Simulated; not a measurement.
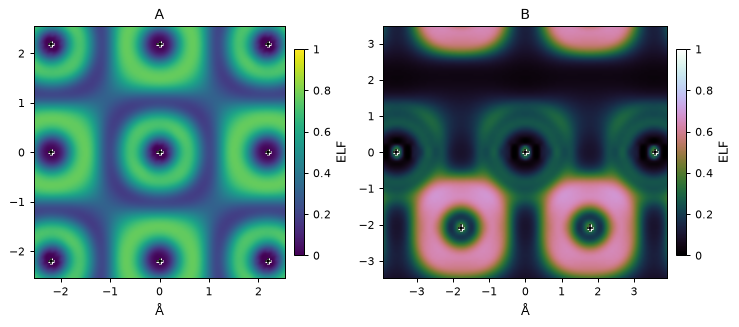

The electron localisation function of 2 systems, each on a plane through atoms (crosses mark nuclei in the plane).

The calculation used Kohn-Sham DFT of a periodic cell, HSE06, built-in PAW.

System 1: WC, the (100) plane of the conventional cell. Space group Fm-3m; a cell that goes back to a database of computed crystals (as listed there, or changed since), not necessarily the ambient phase; computed pressure about −12 GPa in this cell.

```
W C
1.0
     4.38537    0.00000    0.00000
     0.00000    4.38537    0.00000
     0.00000    0.00000    4.38537
W C
4 4
Direct
  0.00000 0.00000 0.00000
  0.50000 0.50000 0.00000
  0.50000 0.00000 0.50000
  0.00000 0.50000 0.50000
  0.50000 0.00000 0.00000
  0.00000 0.50000 0.00000
  0.00000 0.00000 0.50000
  0.50000 0.50000 0.50000
```

System 2: GaAs, the (110) plane of the conventional cell. Space group P-6m2; a cell that goes back to a database of computed crystals (as listed there, or changed since), not necessarily the ambient phase; a generated structure, not necessarily the stable one; computed pressure about −2 GPa in this cell.

```yaml
crystal:
  lattice:
    - [3.60640, 0.00000, 0.00000]
    - [-1.80320, 3.12324, 0.00000]
    - [0.00000, 0.00000, 3.57319]
  atoms:
    - { symbol: Ga, position: [0.33333, 0.66667, 0.50000] }
    - { symbol: As, position: [0.00000, 0.00000, 0.00000] }
```

Q: Match each panel to its system.

A: Panel A is system 1, WC: the plane holds W and C. W–C (2.19 Å): the ELF peaks at about 0.75 in the valence shell of C, 0.7 Å from its nucleus, and is about 0.25 at the midpoint. Panel B is system 2, GaAs: the plane holds Ga and As. Ga–As (2.74 Å): the ELF is about 0.60 at the midpoint.

Time and hardware: of two timed runs behind this (HSE06 band structure; inputs of 2 atoms), the shorter took 18 s of wall time and the longer 37 s, on one NVIDIA H100 GPU, with 2 threads of AMD EPYC 7R13 (Zen 3). The hosts were shared, and the program was a development build.
